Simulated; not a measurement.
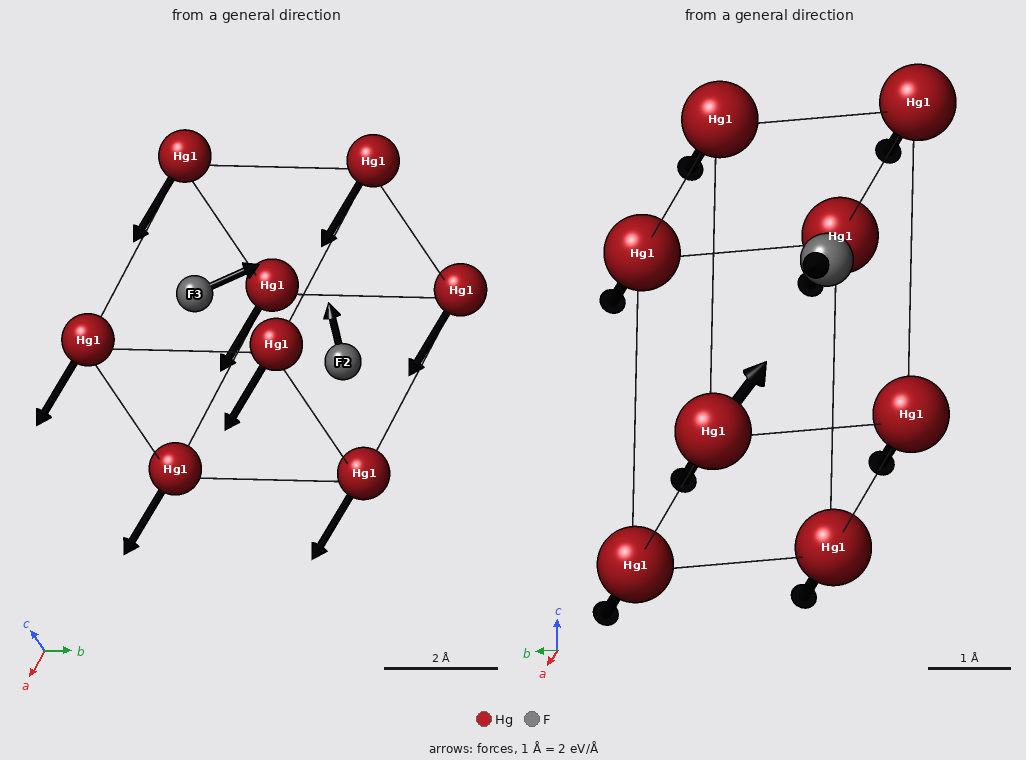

A spheres-only rendering, viewed from two general directions. One cell (the run's own, in a reduced setting) is framed, with atoms on its boundary repeated. The arrows are the computed forces on the atoms.

System: HgF2. Level of theory and settings: DFT PBEsol, scalar-relativistic, plane waves, PAW, a 420 eV plane-wave basis, k-points about 0.25 Å⁻¹ apart, Gaussian smearing of 0.02 eV, no spin polarisation.

**Are the atoms in equilibrium?**

No. The atoms still feel forces of up to about 2.8 eV/Å, far above a usual threshold of 0.01 to 0.03 eV/Å.

**Identify the atom with the maximum force.**

Hg1, about 2.8 eV/Å.

**How large is the mean force on each element?**

Mean magnitudes: about Hg 2.8 eV/Å, F 1.8 eV/Å.

Provenance: a structure as deposited in the Crystallography Open Database. The cell was then strained or its atoms displaced on purpose. An electronic-structure calculation with the program was run on it.

Time and hardware: the PBEsol single point behind this (3 atoms in its input) took 53 s (wall time) on one thread (processor not recorded). Launch command: `dft run input.yaml --threads 1 --pin off --max-ram 1331MiB --backend cpu --events-out ev --progress --plain --runs-dir out`. The program was a development build.
